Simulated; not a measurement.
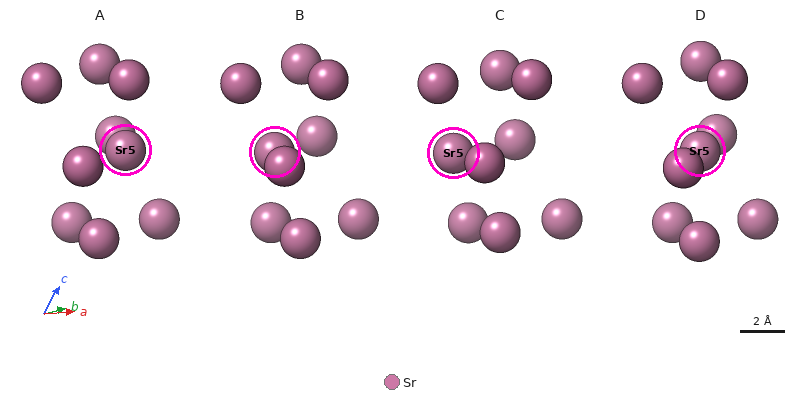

4 geometries from a converged minimum-energy path of a defect cell of composition Sr with a Sr vacancy (7 atoms in the cell), shuffled. Style: spheres-only. Shown: the atoms within 5.2 Å of the middle of the path, from a free direction. The moving atom is ringed, with any periodic copies.

The calculation used DFT, PAW plane waves, PBE. Run with plane-wave cutoff 420 eV; k-point mesh 2 × 2 × 2; Gaussian smearing 0.1 eV; 3 movable images; climbing image; force threshold 0.1 eV/Å; iteration limit 40.

Question: Which frame is the top of the path?

Answer: D. In order along the path, whose images run from 0 to 4: A (image 1, +0.037 eV), D (image 2, +0.133 eV), B (image 3, +0.037 eV), C (image 4, 0.000 eV). It is a vacancy jump: a nearby atom moves into the empty site and leaves its own site empty. A Sr atom travels furthest, 4.32 Å from end to end, along −a, on a straight line.

The run took 34 s on 4 threads of Arm Neoverse V2, with other jobs on the host, peak memory 1.3 GiB.
